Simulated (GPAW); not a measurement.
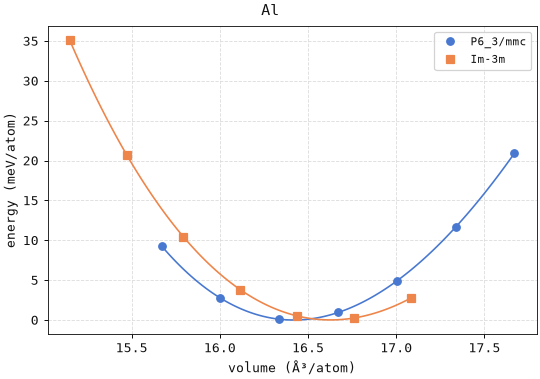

The picture above shows the energy against volume, with one curve for each structure, for Al. Each energy curve has its own zero, so the curves don't rank the structures.

Calculation (GPAW 26.7.0): PAW DFT in plane waves, on a grid or in atomic orbitals, no spin polarisation; energies at scaled volumes of the given cell, shape and fractions fixed, counted from the fit's minimum, third-order Birch-Murnaghan fit. Level: PBEsol.

```tsv
setting	value
occupations	Fermi–Dirac
smearing width	0.05 eV
potentials	PAW data sets made by gpaw setup for the functional
wave cutoff	600 eV
```

Settings that differ: P6_3/mmc: k mesh 11×11×6; Im-3m: k mesh 12×12×12.

Tabulate the plotted points.

P6_3/mmc:
```
volume (Å³/atom)  energy (meV/atom)
           15.67               9.29
           16.00               2.75
           16.34               0.10
           16.67               0.94
           17.00               4.89
           17.34              11.65
           17.67              20.90
```

Im-3m:
```
volume (Å³/atom)  energy (meV/atom)
           15.15              35.11
           15.47              20.74
           15.79              10.44
           16.12               3.80
           16.44               0.50
           16.76               0.24
           17.08               2.74
```

Caveats: the atomic fractions, and in a volume scan the shape, are frozen while scaling, which makes layered, chain and framework solids too stiff.

Run times: of two timed runs behind this (PBEsol equation of state), the shorter needed 16 s of wall time and the longer 72 s, on one thread of AMD EPYC 9R45 (Zen 5) or Arm Neoverse V2. The hosts were shared with other jobs, which can slow a run.
